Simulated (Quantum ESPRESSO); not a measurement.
# HoSb (Fm-3m) in Quantum ESPRESSO: band structure with rev-vdW-DF2

Aim: the band structure of HoSb with rev-vdW-DF2.

All numbers are computed with Quantum ESPRESSO 7.5; they aren't measurements. Logs are shortened: lines on timing, memory, paths and dates and some standing lists are left out, and cuts for length are marked.

### Step 1. The crystal as given

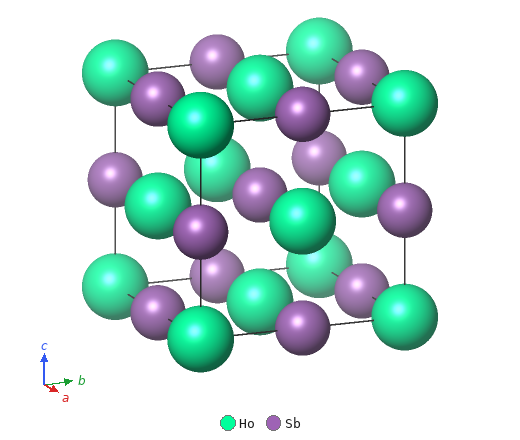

The structure, seen slightly off an axis (holmium green, antimony purple).

### Step 2. Band structure, rev-vdW-DF2, collinear spin, ferromagnetic start

Contents of pw.in:

```
&CONTROL
  calculation = 'scf'
  prefix = 'pwscf'
  outdir = './tmp'
  pseudo_dir = './pseudo'
  tprnfor = .true.
  tstress = .true.
  disk_io = 'low'
/
&SYSTEM
  ibrav = 0
  nat = 2
  ntyp = 2
  ecutwfc = 55
  ecutrho = 440
  nbnd = 29
  input_dft = 'vdw-df2-b86r'
  occupations = 'smearing'
  smearing = 'fd'
  degauss = 0.00367493
  nspin = 2
  starting_magnetization(1) = 0.1905
  starting_magnetization(2) = 0
/
&ELECTRONS
  conv_thr = 4d-10
  electron_maxstep = 120
  mixing_beta = 0.3
/
ATOMIC_SPECIES
Ho   164.9303 Ho.paw.z_21.atompaw.wentzcovitch.v1.2.upf
Sb   121.7600 sb_pbe_v1.4.uspp.F.UPF
CELL_PARAMETERS bohr
   0.0000000000    5.7920105720    5.7920105720
   5.7920105720    0.0000000000    5.7920105720
   5.7920105720    5.7920105720    0.0000000000
ATOMIC_POSITIONS bohr
Ho     0.0000000000    0.0000000000    0.0000000000
Sb     5.7920105720    5.7920105720    5.7920105720
K_POINTS automatic
8 8 8 0 0 0
```

Contents of pp_density.in:

```
&INPUTPP
  prefix = 'pwscf'
  outdir = './tmp'
  filplot = 'density.dat'
  plot_num = 0
/
&PLOT
  nfile = 1
  filepp(1) = 'density.dat'
  iflag = 3
  output_format = 6
  fileout = 'density.cube'
/
```

Contents of pp_potential.in:

```
&INPUTPP
  prefix = 'pwscf'
  outdir = './tmp'
  filplot = 'potential.dat'
  plot_num = 11
/
&PLOT
  nfile = 1
  filepp(1) = 'potential.dat'
  iflag = 3
  output_format = 6
  fileout = 'potential.cube'
/
```

Contents of pp_spin.in:

```
&INPUTPP
  prefix = 'pwscf'
  outdir = './tmp'
  filplot = 'spin.dat'
  plot_num = 6
/
&PLOT
  nfile = 1
  filepp(1) = 'spin.dat'
  iflag = 3
  output_format = 6
  fileout = 'spin.cube'
/
```

Contents of bands.in:

```
&CONTROL
  calculation = 'bands'
  prefix = 'pwscf'
  outdir = './tmp'
  pseudo_dir = './pseudo'
  disk_io = 'low'
  verbosity = 'high'
/
&SYSTEM
  ibrav = 0
  nat = 2
  ntyp = 2
  ecutwfc = 55
  ecutrho = 440
  nbnd = 29
  input_dft = 'vdw-df2-b86r'
  occupations = 'smearing'
  smearing = 'fd'
  degauss = 0.00367493
  nspin = 2
  starting_magnetization(1) = 0.1905
  starting_magnetization(2) = 0
/
&ELECTRONS
  conv_thr = 1d-08
  electron_maxstep = 120
  mixing_beta = 0.3
  diago_full_acc = .true.
/
ATOMIC_SPECIES
Ho   164.9303 Ho.paw.z_21.atompaw.wentzcovitch.v1.2.upf
Sb   121.7600 sb_pbe_v1.4.uspp.F.UPF
CELL_PARAMETERS bohr
   0.0000000000    5.7920105720    5.7920105720
   5.7920105720    0.0000000000    5.7920105720
   5.7920105720    5.7920105720    0.0000000000
ATOMIC_POSITIONS bohr
Ho     0.0000000000    0.0000000000    0.0000000000
Sb     5.7920105720    5.7920105720    5.7920105720
K_POINTS crystal
60
 0.0000000000  0.0000000000  0.0000000000 1
 0.0625000000  0.0000000000  0.0625000000 1
 0.1250000000  0.0000000000  0.1250000000 1
 0.1875000000  0.0000000000  0.1875000000 1
 0.2500000000  0.0000000000  0.2500000000 1
 0.3125000000  0.0000000000  0.3125000000 1
 0.3750000000  0.0000000000  0.3750000000 1
 0.4375000000  0.0000000000  0.4375000000 1
 0.5000000000  0.0000000000  0.5000000000 1
 0.5000000000  0.0625000000  0.5625000000 1
 0.5000000000  0.1250000000  0.6250000000 1
 0.5000000000  0.1875000000  0.6875000000 1
 0.5000000000  0.2500000000  0.7500000000 1
 0.4375000000  0.3125000000  0.7500000000 1
 0.3750000000  0.3750000000  0.7500000000 1
 0.3375000000  0.3375000000  0.6750000000 1
 0.3000000000  0.3000000000  0.6000000000 1
 0.2625000000  0.2625000000  0.5250000000 1
 0.2250000000  0.2250000000  0.4500000000 1
 0.1875000000  0.1875000000  0.3750000000 1
 0.1500000000  0.1500000000  0.3000000000 1
 0.1125000000  0.1125000000  0.2250000000 1
 0.0750000000  0.0750000000  0.1500000000 1
 0.0375000000  0.0375000000  0.0750000000 1
 0.0000000000  0.0000000000  0.0000000000 1
 0.0625000000  0.0625000000  0.0625000000 1
 0.1250000000  0.1250000000  0.1250000000 1
 0.1875000000  0.1875000000  0.1875000000 1
 0.2500000000  0.2500000000  0.2500000000 1
 0.3125000000  0.3125000000  0.3125000000 1
 0.3750000000  0.3750000000  0.3750000000 1
 0.4375000000  0.4375000000  0.4375000000 1
 0.5000000000  0.5000000000  0.5000000000 1
 0.5250000000  0.4500000000  0.5250000000 1
 0.5500000000  0.4000000000  0.5500000000 1
 0.5750000000  0.3500000000  0.5750000000 1
 0.6000000000  0.3000000000  0.6000000000 1
 0.6250000000  0.2500000000  0.6250000000 1
 0.5833333333  0.2500000000  0.6666666667 1
 0.5416666667  0.2500000000  0.7083333333 1
 0.5000000000  0.2500000000  0.7500000000 1
 0.5000000000  0.2857142857  0.7142857143 1
 0.5000000000  0.3214285714  0.6785714286 1
 0.5000000000  0.3571428571  0.6428571429 1
 0.5000000000  0.3928571429  0.6071428571 1
 0.5000000000  0.4285714286  0.5714285714 1
 0.5000000000  0.4642857143  0.5357142857 1
 0.5000000000  0.5000000000  0.5000000000 1
 0.4821428571  0.4821428571  0.5357142857 1
 0.4642857143  0.4642857143  0.5714285714 1
 0.4464285714  0.4464285714  0.6071428571 1
 0.4285714286  0.4285714286  0.6428571429 1
 0.4107142857  0.4107142857  0.6785714286 1
 0.3928571429  0.3928571429  0.7142857143 1
 0.3750000000  0.3750000000  0.7500000000 1
 0.6250000000  0.2500000000  0.6250000000 1
 0.5937500000  0.1875000000  0.5937500000 1
 0.5625000000  0.1250000000  0.5625000000 1
 0.5312500000  0.0625000000  0.5312500000 1
 0.5000000000  0.0000000000  0.5000000000 1
```

Potentials or basis: SSSP 1.3 efficiency PBE.

The run is started by

```sh
> OMP_NUM_THREADS=1 pw.x -in pw.in > pw.out
> OMP_NUM_THREADS=1 pp.x -in pp_density.in > pp_density.out
> OMP_NUM_THREADS=1 pp.x -in pp_potential.in > pp_potential.out
> OMP_NUM_THREADS=1 pp.x -in pp_spin.in > pp_spin.out
> OMP_NUM_THREADS=1 pw.x -in bands.in > bands.out
```

pw.out:

```text
This program is part of the open-source Quantum ESPRESSO suite
     for quantum simulation of materials; please cite
         "P. Giannozzi et al., J. Phys.:Condens. Matter 21 395502 (2009);
         "P. Giannozzi et al., J. Phys.:Condens. Matter 29 465901 (2017);
         "P. Giannozzi et al., J. Chem. Phys. 152 154105 (2020);
     in publications or presentations arising from this work. More details at

     file Ho.paw.z_21.atompaw.wentzcovitch.v1.2.upf: wavefunction(s)  6S 0P 5D 0D 4F 0F renormalized

     IMPORTANT: XC functional enforced from input :
     Exchange-correlation= VDW-DF2-B86R
                           (   1   4  26   0   2   0   0)
     Any further DFT definition will be discarded
     Please, verify this is what you really want

     Message from routine setup:
     using ibrav=0 with symmetry is DISCOURAGED, use correct ibrav instead

     G-vector sticks info
     --------------------
     sticks:   dense  smooth     PW     G-vecs:    dense   smooth      PW
     Sum        2053    1027    301                60495    21547    3479

     Using Slab Decomposition

     bravais-lattice index     =            0
     lattice parameter (alat)  =       8.1911  a.u.
     unit-cell volume          =     388.6136 (a.u.)^3
     number of atoms/cell      =            2
     number of atomic types    =            2
     number of electrons       =        36.00
     number of Kohn-Sham states=           29
     kinetic-energy cutoff     =      55.0000  Ry
     charge density cutoff     =     440.0000  Ry
     scf convergence threshold =      4.0E-10
     mixing beta               =       0.3000
     number of iterations used =            8  plain     mixing
     Exchange-correlation= VDW-DF2-B86R
                           (   1   4  26   0   2   0   0)

     celldm(1)=   8.191140  celldm(2)=   0.000000  celldm(3)=   0.000000
     celldm(4)=   0.000000  celldm(5)=   0.000000  celldm(6)=   0.000000

     crystal axes: (cart. coord. in units of alat)
               a(1) = (   0.000000   0.707107   0.707107 )
               a(2) = (   0.707107   0.000000   0.707107 )
               a(3) = (   0.707107   0.707107   0.000000 )

     reciprocal axes: (cart. coord. in units 2 pi/alat)
               b(1) = ( -0.707107  0.707107  0.707107 )
               b(2) = (  0.707107 -0.707107  0.707107 )
               b(3) = (  0.707107  0.707107 -0.707107 )

     PseudoPot. # 1 for Ho read from file:
     Ho.paw.z_21.atompaw.wentzcovitch.v1.2.upf
     Pseudo is Projector augmented-wave + core cor, Zval = 21.0
     Generated using ATOMPAW code
     Shape of augmentation charge: BESSEL
     Using radial grid of 1114 points,  8 beta functions with:
                l(1) =   0
                l(2) =   0
                l(3) =   1
                l(4) =   1
                l(5) =   2
                l(6) =   2
                l(7) =   3
                l(8) =   3
     Q(r) pseudized with 0 coefficients

     PseudoPot. # 2 for Sb read from file:
     sb_pbe_v1.4.uspp.F.UPF
     Pseudo is Ultrasoft + core correction, Zval = 15.0
     Generated by new atomic code, or converted to UPF format
     Using radial grid of  891 points,  6 beta functions with:
                l(1) =   0
                l(2) =   0
                l(3) =   1
                l(4) =   1
                l(5) =   2
                l(6) =   2
     Q(r) pseudized with  8 coefficients,  rinner =    1.350   1.350   1.350
                                                       1.350   1.350

     atomic species   valence    mass     pseudopotential
     Ho               21.00   164.93030     Ho( 1.00)
     Sb               15.00   121.76000     Sb( 1.00)

     Starting magnetic structure
[... 73 lines left out ...]

     %%%%%%%%%%%%%%%%%%%%%%%%%%%%%%%%%%%%%%%%%%%%%%%%%%%%%%%%%%%%%%%%%%%%%%%%
     %                                                                      %
     %  vdW-DF NEWS:                                                        %
     %                                                                      %
     %  * vdW-DF3 is now available. DOI: 10.1021/acs.jctc.0c00471           %
     %    use with input_dft = 'vdW-DF3-opt1' or 'vdW-DF3-opt2'             %
     %                                                                      %
     %  * Unscreened and range-separated hybrid vdW-DF-cx functionals       %
     %    DOI: 10.1063/1.4986522 and 10.1088/1361-648X/ac2ad2               %
     %    use with input_dft = 'vdW-DF-cx0'    and 'vdW-DF-ahcx'            %
     %  * Unscreened and range-separated hybrid vdW-DF2-b86r functionals    %
     %    DOI: 10.1063/1.4986522 and DOI: 10.1103/PhysRevX.12.041003        %
     %    use with input_dft = 'vdW-DF2-br0' and 'vdW-DF2-ahbr'             %
     %                                                                      %
     %%%%%%%%%%%%%%%%%%%%%%%%%%%%%%%%%%%%%%%%%%%%%%%%%%%%%%%%%%%%%%%%%%%%%%%%

     Starting wfcs are   41 randomized atomic wfcs

     Self-consistent Calculation

     iteration #  1     ecut=    55.00 Ry     beta= 0.30
     Davidson diagonalization with overlap
     ethr =  1.00E-02,  avg # of iterations =  5.7

     total energy              =   -1008.09156204 Ry
     estimated scf accuracy    <       5.93081932 Ry
[... 54 lines left out ...]
     iteration #  7     ecut=    55.00 Ry     beta= 0.30
     Davidson diagonalization with overlap
     ethr =  1.00E-02,  avg # of iterations =  1.2

     negative rho (up, down):  2.486E-03 0.000E+00

     total energy              =   -1052.56936545 Ry
     estimated scf accuracy    <      67.43423765 Ry

     total magnetization       =     0.60 Bohr mag/cell
     absolute magnetization    =     0.60 Bohr mag/cell
[... 28 lines left out ...]
     total magnetization       =     0.16 Bohr mag/cell
     absolute magnetization    =     0.18 Bohr mag/cell

[... 41 further cycles ...]
     iteration # 52     ecut=    55.00 Ry     beta= 0.30
     Davidson diagonalization with overlap
     ethr =  4.63E-10,  avg # of iterations =  2.0

     total energy              =   -1011.08623331 Ry
     estimated scf accuracy    <       0.00000144 Ry
[... 84 lines left out ...]
     iteration # 61     ecut=    55.00 Ry     beta= 0.30
     Davidson diagonalization with overlap
     ethr =  1.01E-11,  avg # of iterations =  1.0

     Magnetic moment per site  (integrated on atomic sphere of radius R)
     atom   1 (R=0.292)  charge= 18.8706  magn=  3.6888
     atom   2 (R=0.292)  charge= 13.3255  magn=  0.0436

     End of self-consistent calculation

 ------ SPIN UP ------------

          k = 0.0000 0.0000 0.0000 (  2685 PWs)   bands (ev):

   -36.7378 -16.0734 -16.0734 -16.0392 -16.0392 -16.0392 -11.5819 -11.5819
   -11.5819   1.8227   8.5275   8.5275   8.5275   8.6688   8.6688   8.6688
     8.6719  12.8842  12.8842  12.8842  13.3888  13.3888  13.3888  14.1424
    14.1424  15.9119  18.9367  24.1843  24.1843
[... 178 lines left out ...]
   -36.7344 -16.0807 -16.0742 -16.0372 -16.0370 -16.0338 -11.6501 -11.6366
   -11.5879   3.3074   8.4694   8.5863   8.6105   8.6240   8.6355   8.6388
     8.7032   8.8400   9.7142  10.2875  14.5245  14.7745  15.7349  16.2352
    17.3345  18.9328  20.6454  20.8285  22.2132

          k =-0.7071 0.1768-0.0000 (  2670 PWs)   bands (ev):

   -36.7342 -16.0749 -16.0714 -16.0401 -16.0341 -16.0328 -11.6623 -11.6253
   -11.6120   3.1731   8.5617   8.5687   8.6040   8.6311   8.6332   8.6364
     8.7071   9.2180  10.3629  10.4001  13.0786  14.9223  15.9675  16.2449
    16.3215  18.0016  21.5568  22.0923  23.2173

          k =-0.7071 0.3536 0.0000 (  2656 PWs)   bands (ev):

   -36.7341 -16.0790 -16.0714 -16.0373 -16.0373 -16.0328 -11.6435 -11.6435
   -11.6061   3.2970   8.5648   8.5900   8.5900   8.6273   8.6334   8.6334
     8.7072   9.6097   9.6097   9.7102  14.7470  14.7470  14.9714  16.3239
    16.7915  20.1428  20.7313  21.2371  21.2371

 ------ SPIN DOWN ----------

          k = 0.0000 0.0000 0.0000 (  2685 PWs)   bands (ev):

   -35.1083 -16.0652 -16.0652 -16.0316 -16.0316 -16.0316 -10.4292 -10.4292
   -10.4292   1.9087  11.1670  11.1670  11.1670  11.4631  11.5532  11.5532
    11.5532  13.2729  13.2729  13.2729  13.6514  13.6514  13.6514  14.4843
    14.4843  16.0498  19.0623  24.4794  24.4794
[... 178 lines left out ...]
   -35.1041 -16.0706 -16.0653 -16.0296 -16.0294 -16.0263 -10.5126 -10.4944
   -10.4407   3.3940   8.7974   9.8210  10.3291  11.4871  11.4916  11.5045
    11.5184  11.5384  11.5443  11.6156  14.8262  15.0889  16.1083  16.6365
    17.7395  19.1798  20.8804  21.1920  22.4646

          k =-0.7071 0.1768-0.0000 (  2670 PWs)   bands (ev):

   -35.1039 -16.0659 -16.0630 -16.0325 -16.0266 -16.0252 -10.5249 -10.4807
   -10.4671   3.2464   9.3661  10.2768  10.3670  11.4944  11.5065  11.5149
    11.5243  11.5303  11.5387  11.7226  13.3616  15.2437  16.3632  16.6336
    16.7665  18.3932  21.7176  22.4251  23.4751

          k =-0.7071 0.3536 0.0000 (  2656 PWs)   bands (ev):

   -35.1038 -16.0691 -16.0630 -16.0296 -16.0296 -16.0252 -10.5025 -10.5025
   -10.4623   3.3758   9.6784   9.7215   9.7215  11.4925  11.4925  11.5098
    11.5098  11.5378  11.5386  11.6150  15.0488  15.0488  15.3059  16.7695
    17.2426  20.3679  21.1090  21.5053  21.5053

     the Fermi energy is    11.5245 ev

!    total energy              =   -1011.08623334 Ry
     estimated scf accuracy    <          1.6E-10 Ry
     smearing contrib. (-TS)   =      -0.01482010 Ry
     internal energy E=F+TS    =   -1011.07141324 Ry

     The total energy is F=E-TS. E is the sum of the following terms:
     one-electron contribution =    -292.59081351 Ry
     hartree contribution      =     160.35271212 Ry
     xc contribution           =     -74.69640949 Ry
     ewald contribution        =    -322.86283082 Ry
     one-center paw contrib.   =    -481.27407154 Ry

     total magnetization       =     3.81 Bohr mag/cell
     absolute magnetization    =     3.81 Bohr mag/cell

     convergence has been achieved in  61 iterations

     Forces acting on atoms (cartesian axes, Ry/au):

     atom    1 type  1   force =     0.00000000   -0.00000000   -0.00000000
     atom    2 type  2   force =     0.00000000    0.00000000   -0.00000000

     Total force =     0.000000     Total SCF correction =     0.000000

     Computing stress (Cartesian axis) and pressure

          total   stress  (Ry/bohr**3)                   (kbar)     P=       12.64
   0.00008590   0.00000000  -0.00000000           12.64        0.00       -0.00
   0.00000000   0.00008590  -0.00000000            0.00       12.64       -0.00
  -0.00000000  -0.00000000   0.00008590           -0.00       -0.00       12.64

=------------------------------------------------------------------------------=
   JOB DONE.
=------------------------------------------------------------------------------=
```

Wall time 19 min (1 thread of Arm Neoverse V1, shared host); peak memory 0.7 GiB.

Results:

```yaml
Free_energy: -13756.5290 eV
Pressure: 1.3 GPa
Band_gap_on_the_k_mesh: none (metal or under the smearing width)
Net_moment: 3.81 μB per cell
Absolute_moment: 3.81 μB per cell
Site_moments: Ho +3.69; Sb +0.04 μB
Valence_electrons_inside_the_program's_atomic_spheres: Ho 18.87; Sb 13.33
```

Levels at the corners of the path, in eV from the Fermi level:
Spin up:
```
point  band 18  band 19  band 20  band 21  band 22  band 23
    Γ     1.36     1.36     1.36     1.86     1.86     1.86
    X    -2.42    -0.14    -0.14     0.17     3.15     3.59
    W    -1.91    -1.91    -1.81     3.22     3.22     3.45
    K    -2.22    -2.20    -0.79     1.71     4.26     4.32
    Γ     1.36     1.36     1.36     1.86     1.86     1.86
    L    -2.82    -1.33    -1.33     3.99     3.99     4.06
    U    -2.22    -2.20    -0.79     1.71     4.26     4.32
    W    -1.91    -1.91    -1.81     3.22     3.22     3.45
    L    -2.82    -1.33    -1.33     3.99     3.99     4.06
    K    -2.22    -2.20    -0.79     1.71     4.26     4.32
    U    -2.22    -2.20    -0.79     1.71     4.26     4.32
    X    -2.42    -0.14    -0.14     0.17     3.15     3.59
```
Spin down:
```csv
point,band 12,band 13,band 14,band 15,band 16,band 17,band 18,band 19,band 20,band 21
Γ,-0.36,-0.36,-0.06,0.03,0.03,0.03,1.75,1.75,1.75,2.13
X,-0.63,-0.63,-0.03,-0.02,-0.01,-0.01,0.01,0.36,0.57,0.57
W,-1.80,-1.80,-0.03,-0.03,-0.02,-0.02,0.01,0.01,0.09,3.52
K,-2.05,-0.88,-0.03,-0.03,-0.02,0.00,0.00,0.01,0.20,1.98
Γ,-0.36,-0.36,-0.06,0.03,0.03,0.03,1.75,1.75,1.75,2.13
L,-1.18,-1.18,-0.06,-0.04,-0.04,0.01,0.01,0.02,0.03,4.33
U,-2.05,-0.88,-0.03,-0.03,-0.02,0.00,0.00,0.01,0.20,1.98
W,-1.80,-1.80,-0.03,-0.03,-0.02,-0.02,0.01,0.01,0.09,3.52
L,-1.18,-1.18,-0.06,-0.04,-0.04,0.01,0.01,0.02,0.03,4.33
K,-2.05,-0.88,-0.03,-0.03,-0.02,0.00,0.00,0.01,0.20,1.98
U,-2.05,-0.88,-0.03,-0.03,-0.02,0.00,0.00,0.01,0.20,1.98
X,-0.63,-0.63,-0.03,-0.02,-0.01,-0.01,0.01,0.36,0.57,0.57
```

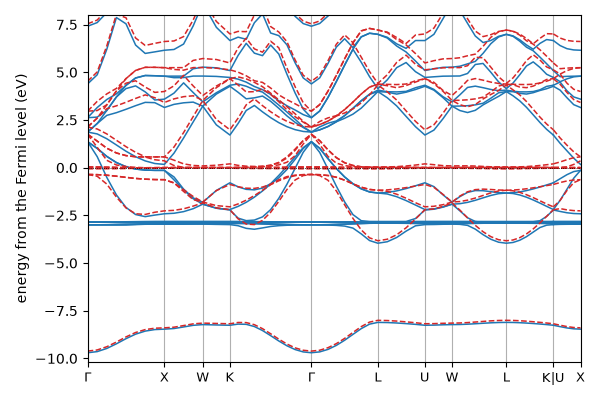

Bands along the path; spin up solid blue, spin down dashed red. Deeper bands lie below the picture.

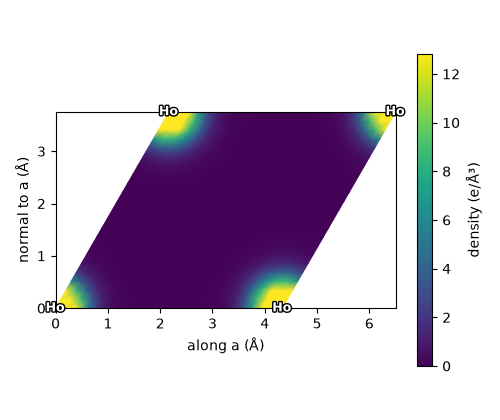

Electron density as the program wrote it (valence pseudo-density) in the ac plane at y = 0.000 (fractional), which holds Ho.

Caveat: the potentials were made for another functional, which shifts forces and pressure; the magnetic or orbital state may not be the lowest; spin-orbit coupling is left out, which moves the levels of the heavy elements; without U or exact exchange the place of the open f shell is unreliable, which can spoil levels, moments and volumes.
